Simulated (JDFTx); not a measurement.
## Geometry relaxation, with input and output: MgB$_{2}$ (part 1 of 2)

- system: MgB$_{2}$ (P6/mmm, 3 atoms in the cell)
- method: Kohn-Sham DFT of a periodic cell, PBE with D2, PseudoDojo-SR-PBE-0.5-standard, no spin polarisation (JDFTx 1.7.0 (patched build))

The structure derives from an entry of the Crystallography Open Database.

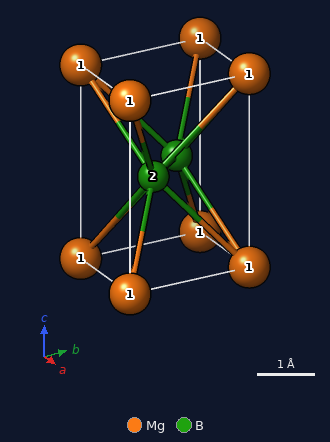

*The starting structure (ball-and-stick view of the cell of the calculation, seen slightly off an axis; atoms are numbered from 1 in the order of the input).*

Near neighbours in the crystal (not all of them lie inside the picture): Mg has 12 B at 2.51 Å; B has 3 B at 1.78 Å and 6 Mg at 2.51 Å.

### Input file
```
lattice \
    5.8298050945    -2.9149025472     0.0000000000 \
    0.0000000000     5.0487593110     0.0000000000 \
    0.0000000000     0.0000000000     6.6575051371
coords-type Cartesian
ion Mg     0.0000000000     0.0000000000     0.0000000000 1
ion B      2.9149025475     1.6829197702     3.3287525685 1
ion B     -0.0000000003     3.3658395408     3.3287525685 1

ion-species pseudo/Mg.upf
ion-species pseudo/B.upf
elec-cutoff 42 336
elec-ex-corr gga-PBE
van-der-waals
kpoint-folding 10 10 8
elec-smearing Fermi 0.0018374661
elec-n-bands 14
electronic-SCF nIterations 100 energyDiffThreshold 1e-09
electronic-minimize nIterations 30 energyDiffThreshold 1e-7
forces-output-coords Cartesian
lattice-minimize nIterations 40 energyDiffThreshold 1e-6

dump-name run.$VAR
dump End Ecomponents EigStats BandEigs Kpoints Forces Stress ElecDensity Dtot KEdensity
```

Machine: 1 thread of Arm Neoverse V2, 24 GiB of memory available, shared host.

Launched with:
```bash
jdftx -c 1 -i MgB2.in -o MgB2.out
```

### The program's output
```
*************** JDFTx 1.7.0 (patched build) ***************

Input parsed successfully to the following command list (including defaults):
[... the input with its defaults ...]

---------- Setting up symmetries ----------

Found 24 point-group symmetries of the bravais lattice
Found 24 space-group symmetries with basis
Applied RMS atom displacement 2.5784e-10 bohrs to make symmetries exact.

---------- Initializing the Grid ----------
R =
[      5.82981      -2.9149            0  ]
[            0      5.04876            0  ]
[            0            0      6.65751  ]
unit cell volume = 195.952
G =
[    1.07777    0.62225         -0  ]
[          0     1.2445          0  ]
[          0         -0   0.943775  ]
Minimum fftbox size, Smin = [  52  52  56  ]
Chosen fftbox size, S = [  54  54  56  ]

---------- Initializing tighter grid for wavefunction operations ----------
R =
[      5.82981      -2.9149            0  ]
[            0      5.04876            0  ]
[            0            0      6.65751  ]
unit cell volume = 195.952
G =
[    1.07777    0.62225         -0  ]
[          0     1.2445          0  ]
[          0         -0   0.943775  ]
Minimum fftbox size, Smin = [  36  36  40  ]
Chosen fftbox size, S = [  36  36  40  ]

---------- Exchange Correlation functional ----------
Initalized PBE GGA exchange.
Initalized PBE GGA correlation.

---------- Setting up pseudopotentials ----------
Width of ionic core gaussian charges (only for fluid interactions / plotting) set to 0

Reading pseudopotential file 'pseudo/Mg.upf':
  'Mg' pseudopotential, 'PBE' functional
  Generated using ONCVPSP code by D. R. Hamann
  10 valence electrons, 3 orbitals, 4 projectors, 1001 radial grid points, with lMax = 1
    2S    l: 0   occupation:  2.0   eigenvalue: -2.934267
    2P    l: 1   occupation:  6.0   eigenvalue: -1.713025
    3S    l: 0   occupation:  2.0   eigenvalue: -0.172924
  Core radius for overlap checks: 1.50 bohrs.

Reading pseudopotential file 'pseudo/B.upf':
  'B' pseudopotential, 'PBE' functional
  Generated using ONCVPSP code by D. R. Hamann
  3 valence electrons, 2 orbitals, 4 projectors, 1001 radial grid points, with lMax = 1
    2S    l: 0   occupation:  2.0   eigenvalue: -0.347027
    2P    l: 1   occupation:  1.0   eigenvalue: -0.132548
  Core radius for overlap checks: 1.18 bohrs.

Initialized 2 species with 3 total atoms.

Folded 1 k-points by 10x10x8 to 800 k-points.

---------- Setting up k-points, bands, fillings ----------
Reduced to 70 k-points under symmetry.
Computing the number of bands and number of electrons
Calculating initial fillings.
nElectrons:  16.000000   nBands: 14   nStates: 70

----- Setting up reduced wavefunction bases (one per k-point) -----
average nbasis = 2547.291 , ideal nbasis = 2547.523

Initializing DFT-D2 calculator:
	Mg:  C6:   99.04 Eh-a0^6  R0: 2.578 a0
	 B:  C6:   54.29 Eh-a0^6  R0: 2.806 a0

---------- Setting up ewald sum ----------
Optimum gaussian width for ewald sums = 1.929478 bohr.
Real space sum over 1089 unit cells with max indices [  5  5  4  ]
Reciprocal space sum over 2535 terms with max indices [  6  6  7  ]

---------- Allocating electronic variables ----------
Initializing wave functions:  linear combination of atomic orbitals
Note: number of bands (14) exceeds available atomic orbitals (13)
Mg pseudo-atom occupations:   s ( 2 2 )  p ( 6 )
B pseudo-atom occupations:   s ( 2 )  p ( 1 )
	FillingsUpdate:  mu: +0.404968303  nElectrons: 16.000000
LCAOMinimize: Iter:   0  F: -65.0251798541837474  |grad|_K:  2.320e-03  alpha:  1.000e+00
	FillingsUpdate:  mu: +0.379020462  nElectrons: 16.000000
LCAOMinimize: Iter:   1  F: -65.0576651630098155  |grad|_K:  7.759e-05  alpha:  7.370e-01  linmin:  5.749e-02  cgtest: -5.627e-01
	FillingsUpdate:  mu: +0.379222133  nElectrons: 16.000000
[... 6 lines of inner loops ...]
LCAOMinimize: Encountered beta<0, resetting CG.
	FillingsUpdate:  mu: +0.379789032  nElectrons: 16.000000
LCAOMinimize: Iter:   5  F: -65.0576940675531432  |grad|_K:  6.635e-08  alpha:  7.272e-01  linmin: -1.223e-04  cgtest:  3.247e-03
LCAOMinimize: Converged (|Delta F|<1.000000e-06 for 2 iters).

--------- Lattice Minimization ---------

-------- Electronic minimization -----------
Will mix electronic density at each iteration.
	FillingsUpdate:  mu: +0.379789032  nElectrons: 16.000000
	FillingsUpdate:  mu: +0.353758568  nElectrons: 16.000000
SCF: Cycle:  0   F: -65.117483052799230   dF: -5.979e-02   |Residual|: 8.520e-02   |deigs|: 1.125e-01
	FillingsUpdate:  mu: +0.345413151  nElectrons: 16.000000
SCF: Cycle:  1   F: -65.131509551205838   dF: -1.403e-02   |Residual|: 3.248e-02   |deigs|: 2.273e-02
	FillingsUpdate:  mu: +0.339187691  nElectrons: 16.000000
SCF: Cycle:  2   F: -65.133506755924259   dF: -1.997e-03   |Residual|: 1.197e-02   |deigs|: 1.002e-02
	FillingsUpdate:  mu: +0.339121008  nElectrons: 16.000000
SCF: Cycle:  3   F: -65.133513172354739   dF: -6.416e-06   |Residual|: 1.239e-03   |deigs|: 1.519e-03
	FillingsUpdate:  mu: +0.338914338  nElectrons: 16.000000
SCF: Cycle:  4   F: -65.133515412578532   dF: -2.240e-06   |Residual|: 4.953e-04   |deigs|: 3.234e-04
	FillingsUpdate:  mu: +0.338940784  nElectrons: 16.000000
SCF: Cycle:  5   F: -65.133515544757685   dF: -1.322e-07   |Residual|: 7.558e-05   |deigs|: 1.157e-04
	FillingsUpdate:  mu: +0.338942143  nElectrons: 16.000000
SCF: Cycle:  6   F: -65.133515575712153   dF: -3.095e-08   |Residual|: 3.891e-05   |deigs|: 7.354e-05
	FillingsUpdate:  mu: +0.338947291  nElectrons: 16.000000
SCF: Cycle:  7   F: -65.133515581909975   dF: -6.198e-09   |Residual|: 8.158e-06   |deigs|: 5.890e-05
	FillingsUpdate:  mu: +0.338946191  nElectrons: 16.000000
SCF: Cycle:  8   F: -65.133515583425051   dF: -1.515e-09   |Residual|: 5.698e-06   |deigs|: 8.570e-05
	FillingsUpdate:  mu: +0.338947314  nElectrons: 16.000000
SCF: Cycle:  9   F: -65.133515583778717   dF: -3.537e-10   |Residual|: 1.139e-06   |deigs|: 5.407e-05
	FillingsUpdate:  mu: +0.338947110  nElectrons: 16.000000
SCF: Cycle: 10   F: -65.133515583884261   dF: -1.055e-10   |Residual|: 4.371e-07   |deigs|: 3.734e-05
SCF: Converged (|Delta E|<1.000000e-09 for 2 iters).

Setting wave functions to eigenvectors of Hamiltonian
# Lattice vectors:
R =
[      5.82981      -2.9149            0  ]
[            0      5.04876            0  ]
[            0            0      6.65751  ]
unit cell volume = 195.952

# Strain tensor in Cartesian coordinates:
[            0            0            0  ]
[            0            0            0  ]
[            0            0            0  ]

# Stress tensor in Cartesian coordinates [Eh/a0^3]:
[  0.000183915            0            0  ]
[            0  0.000183915            0  ]
[            0            0  0.000105866  ]

# Ionic positions in cartesian coordinates:
ion Mg  -0.000000000033333  -0.000000000000000  -0.000000000033334 1
ion B   2.914902547233333   1.682919770333333   3.328752568516666 1
ion B  -0.000000000000000   3.365839540666666   3.328752568516666 1

# Forces in Cartesian coordinates:
force Mg   0.000000000000000  -0.000000000000000   0.000000000000000 1
force B   0.000000000000000   0.000000000000000   0.000000000000000 1
force B   0.000000000000000   0.000000000000000   0.000000000000000 1

# Energy components:
   Eewald =      -36.9279620084457108
       EH =       20.3475964004588405
     Eloc =      -58.3568138593459693
      Enl =      -18.0120376663823549
     EvdW =       -0.0316734298020334
      Exc =      -10.4200226947858958
 Exc_core =        0.1900099684273363
       KE =       38.0776082504972706
-------------------------------------
     Etot =      -65.1332950393785097
       TS =        0.0002205445057532
-------------------------------------
        F =      -65.1335155838842610

LatticeMinimize: Iter:   0  F: -65.133515583884261  |grad|_K:  9.474e-03

#--- Lowdin population analysis ---
# oxidation-state Mg +1.650
# oxidation-state B -0.782 -0.782

-------- Electronic minimization -----------
Will mix electronic density at each iteration.
	FillingsUpdate:  mu: +0.338947110  nElectrons: 16.000000
	FillingsUpdate:  mu: +0.339966454  nElectrons: 16.000000
SCF: Cycle:  0   F: -65.133601046863788   dF: -5.382e-06   |Residual|: 3.930e-04   |deigs|: 9.005e-05
	FillingsUpdate:  mu: +0.340019349  nElectrons: 16.000000
SCF: Cycle:  1   F: -65.133601268844259   dF: -2.220e-07   |Residual|: 1.664e-04   |deigs|: 1.057e-04
	FillingsUpdate:  mu: +0.340054560  nElectrons: 16.000000
SCF: Cycle:  2   F: -65.133601319551815   dF: -5.071e-08   |Residual|: 6.304e-05   |deigs|: 7.332e-05
	FillingsUpdate:  mu: +0.340051272  nElectrons: 16.000000
SCF: Cycle:  3   F: -65.133601320943882   dF: -1.392e-09   |Residual|: 1.760e-05   |deigs|: 1.784e-05
	FillingsUpdate:  mu: +0.340055592  nElectrons: 16.000000
SCF: Cycle:  4   F: -65.133601321980805   dF: -1.037e-09   |Residual|: 2.127e-06   |deigs|: 1.687e-05
	FillingsUpdate:  mu: +0.340055520  nElectrons: 16.000000
SCF: Cycle:  5   F: -65.133601322068671   dF: -8.787e-11   |Residual|: 1.405e-06   |deigs|: 2.022e-05
	FillingsUpdate:  mu: +0.340055519  nElectrons: 16.000000
SCF: Cycle:  6   F: -65.133601322102933   dF: -3.426e-11   |Residual|: 7.064e-07   |deigs|: 4.291e-05
SCF: Converged (|Delta E|<1.000000e-09 for 2 iters).

Setting wave functions to eigenvectors of Hamiltonian
LatticeMinimize: 	Wolfe criterion not satisfied: alpha: 1  (E-E0)/|gdotd0|: -0.955289  gdotd/gdotd0: 0.909533 (taking cubic step)

-------- Electronic minimization -----------
Will mix electronic density at each iteration.
	FillingsUpdate:  mu: +0.340055519  nElectrons: 16.000000
	FillingsUpdate:  mu: +0.342101882  nElectrons: 16.000000
SCF: Cycle:  0   F: -65.133747405686165   dF: -2.188e-05   |Residual|: 8.121e-04   |deigs|: 9.336e-05
	FillingsUpdate:  mu: +0.342210933  nElectrons: 16.000000
SCF: Cycle:  1   F: -65.133748199775937   dF: -7.941e-07   |Residual|: 3.342e-04   |deigs|: 2.067e-04
	FillingsUpdate:  mu: +0.342277675  nElectrons: 16.000000
SCF: Cycle:  2   F: -65.133748362154208   dF: -1.624e-07   |Residual|: 1.229e-04   |deigs|: 1.382e-04
	FillingsUpdate:  mu: +0.342273412  nElectrons: 16.000000
SCF: Cycle:  3   F: -65.133748364363385   dF: -2.209e-09   |Residual|: 3.262e-05   |deigs|: 2.602e-05
	FillingsUpdate:  mu: +0.342280956  nElectrons: 16.000000
SCF: Cycle:  4   F: -65.133748367093176   dF: -2.730e-09   |Residual|: 5.392e-06   |deigs|: 3.410e-05
	FillingsUpdate:  mu: +0.342280038  nElectrons: 16.000000
SCF: Cycle:  5   F: -65.133748367213300   dF: -1.201e-10   |Residual|: 1.979e-06   |deigs|: 2.601e-05
	FillingsUpdate:  mu: +0.342280358  nElectrons: 16.000000
SCF: Cycle:  6   F: -65.133748367261887   dF: -4.859e-11   |Residual|: 1.473e-06   |deigs|: 1.414e-04
SCF: Converged (|Delta E|<1.000000e-09 for 2 iters).

Setting wave functions to eigenvectors of Hamiltonian
# Lattice vectors:
R =
[      5.81114     -2.90557            0  ]
[  -1.8476e-13      5.03259            0  ]
[            0            0      6.64523  ]
unit cell volume = 194.34

# Strain tensor in Cartesian coordinates:
[  -0.00320242 -3.16357e-14            0  ]
[ -3.16923e-14  -0.00320242            0  ]
[            0            0  -0.00184394  ]

# Stress tensor in Cartesian coordinates [Eh/a0^3]:
[  0.000132406            0            0  ]
[            0  0.000132406            0  ]
[            0            0  8.60269e-05  ]

# Ionic positions in cartesian coordinates:
ion Mg  -0.000000000033227  -0.000000000000000  -0.000000000033272 1
ion B   2.905567796337631   1.677530349390625   3.322614531938203 1
ion B  -0.000000000000107   3.355060698781435   3.322614531938203 1

# Forces in Cartesian coordinates:
force Mg   0.000000000000000   0.000000000000000  -0.000000000000000 1
force B   0.000000000000000   0.000000000000000  -0.000000000000000 1
force B  -0.000000000000000  -0.000000000000000   0.000000000000000 1

# Energy components:
   Eewald =      -37.0295074739227559
       EH =       20.3008455209555976
     Eloc =      -58.2217654886889733
      Enl =      -18.0146794694905772
     EvdW =       -0.0318934992259331
      Exc =      -10.4268483405026515
 Exc_core =        0.1900099820066191
       KE =       38.1003153629603304
-------------------------------------
     Etot =      -65.1335234059083490
       TS =        0.0002249613535432
-------------------------------------
        F =      -65.1337483672618873

LatticeMinimize: Iter:   1  F: -65.133748367261887  |grad|_K:  6.895e-03  alpha:  3.000e+00  linmin: -9.990e-01

#--- Lowdin population analysis ---
# oxidation-state Mg +1.651
# oxidation-state B -0.783 -0.783

-------- Electronic minimization -----------
Will mix electronic density at each iteration.
	FillingsUpdate:  mu: +0.342280358  nElectrons: 16.000000
	FillingsUpdate:  mu: +0.350284746  nElectrons: 16.000000
SCF: Cycle:  0   F: -65.133991368104660   dF: -3.282e-04   |Residual|: 3.322e-03   |deigs|: 2.171e-04
	FillingsUpdate:  mu: +0.350745664  nElectrons: 16.000000
SCF: Cycle:  1   F: -65.134005182023742   dF: -1.381e-05   |Residual|: 1.340e-03   |deigs|: 8.280e-04
	FillingsUpdate:  mu: +0.351021200  nElectrons: 16.000000
SCF: Cycle:  2   F: -65.134007710783791   dF: -2.529e-06   |Residual|: 4.949e-04   |deigs|: 5.379e-04
	FillingsUpdate:  mu: +0.351009376  nElectrons: 16.000000
SCF: Cycle:  3   F: -65.134007731502635   dF: -2.072e-08   |Residual|: 1.205e-04   |deigs|: 3.119e-05
	FillingsUpdate:  mu: +0.351036813  nElectrons: 16.000000
SCF: Cycle:  4   F: -65.134007767197730   dF: -3.570e-08   |Residual|: 2.456e-05   |deigs|: 7.084e-05
	FillingsUpdate:  mu: +0.351030982  nElectrons: 16.000000
SCF: Cycle:  5   F: -65.134007768148933   dF: -9.512e-10   |Residual|: 1.309e-05   |deigs|: 2.139e-05
	FillingsUpdate:  mu: +0.351033896  nElectrons: 16.000000
SCF: Cycle:  6   F: -65.134007768829903   dF: -6.810e-10   |Residual|: 6.585e-06   |deigs|: 6.178e-05
SCF: Converged (|Delta E|<1.000000e-09 for 2 iters).

Setting wave functions to eigenvectors of Hamiltonian
# Lattice vectors:
R =
[      5.76453     -2.88226            0  ]
[ -6.41877e-13      4.99223            0  ]
[            0            0      6.61016  ]
unit cell volume = 190.226

# Strain tensor in Cartesian coordinates:
[   -0.0111968 -1.09919e-13            0  ]
[ -1.10103e-13   -0.0111968            0  ]
[            0            0  -0.00711191  ]

# Stress tensor in Cartesian coordinates [Eh/a0^3]:
[ -4.65832e-06            0            0  ]
[            0 -4.65832e-06            0  ]
[            0            0   2.7434e-05  ]

# Ionic positions in cartesian coordinates:
ion Mg  -0.000000000032960  -0.000000000000000  -0.000000000033097 1
ion B   2.882264846171778   1.664076384838822   3.305078784167493 1
ion B  -0.000000000000370   3.328152769678287   3.305078784167493 1

# Forces in Cartesian coordinates:
force Mg   0.000000000000000   0.000000000000000   0.000000000000000 1
force B  -0.000000000000000   0.000000000000000  -0.000000000000000 1
force B  -0.000000000000000  -0.000000000000000   0.000000000000000 1

# Energy components:
   Eewald =      -37.2939594070596598
       EH =       20.1797466849565588
     Eloc =      -57.8704871023939376
      Enl =      -18.0215870784025469
     EvdW =       -0.0324703705080661
      Exc =      -10.4445311549751523
 Exc_core =        0.1900100223116445
       KE =       38.1595032635028417
-------------------------------------
     Etot =      -65.1337751425683251
       TS =        0.0002326262615816
-------------------------------------
        F =      -65.1340077688299033

LatticeMinimize: Iter:   2  F: -65.134007768829903  |grad|_K:  9.240e-04  alpha:  1.000e+00  linmin: -1.985e-01

#--- Lowdin population analysis ---
# oxidation-state Mg +1.656
# oxidation-state B -0.786 -0.786
```
